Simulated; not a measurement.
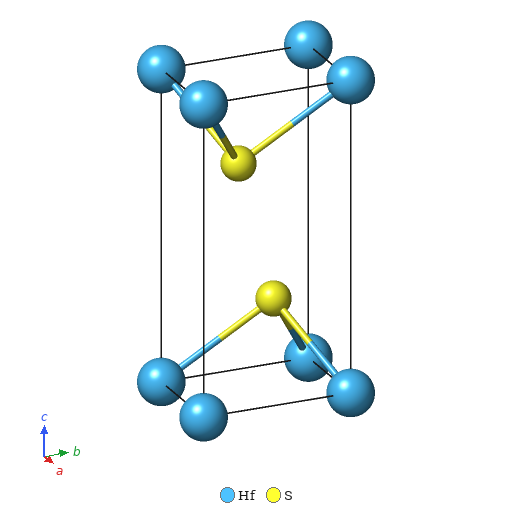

System: HfS₂, space group P-3m1 (No. 164). The picture shows the cell.

The given structure:
```
CELL_PARAMETERS angstrom
3.60559 0.00000 0.00000
-1.80279 3.12253 0.00000
0.00000 0.00000 5.76899
ATOMIC_POSITIONS crystal
Hf 0.00000 0.00000 0.00000
S 0.66667 0.33333 0.74754
S 0.33333 0.66667 0.25246
```

Calculation: mode Grüneisen parameters, minus d ln(frequency) over d ln(volume), from cells at 0.98 and 1.02 times the rest volume with shape and atoms relaxed, modes matched by rank; plane waves with PAW datasets, Γ-centred k mesh. Level: PBE with D3(BJ), no spin polarisation.

```
      setting            value
  wave cutoff           420 eV
       k mesh          12×12×6
  occupations            fixed
phonon method  linear response
       q mesh            1×1×1
```

What does the calculation give for the mode Grüneisen parameters against frequency?

They run from 0.32 to 0.82; none is negative, so every mode shown stiffens under compression.

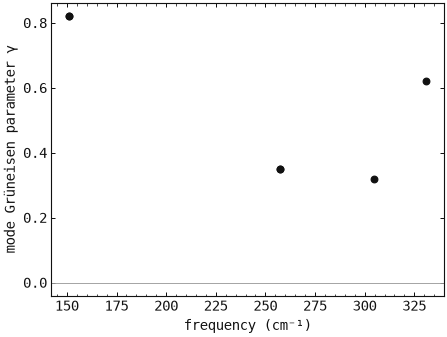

Wall time of the runs: PBE+D3(BJ) cell relaxation (3 atoms), 9.2 s; PBE+D3(BJ) fixed-volume relaxation (2 runs, 3 atoms), 14 to 15 s each; PBE+D3(BJ) phonon run (3 runs), 2.5 to 2.7 min each. They ran on one thread of AMD EPYC 9R45 (Zen 5). The times give a sense of scale, and aren't a controlled comparison. The hosts were shared, and the program was a development build.
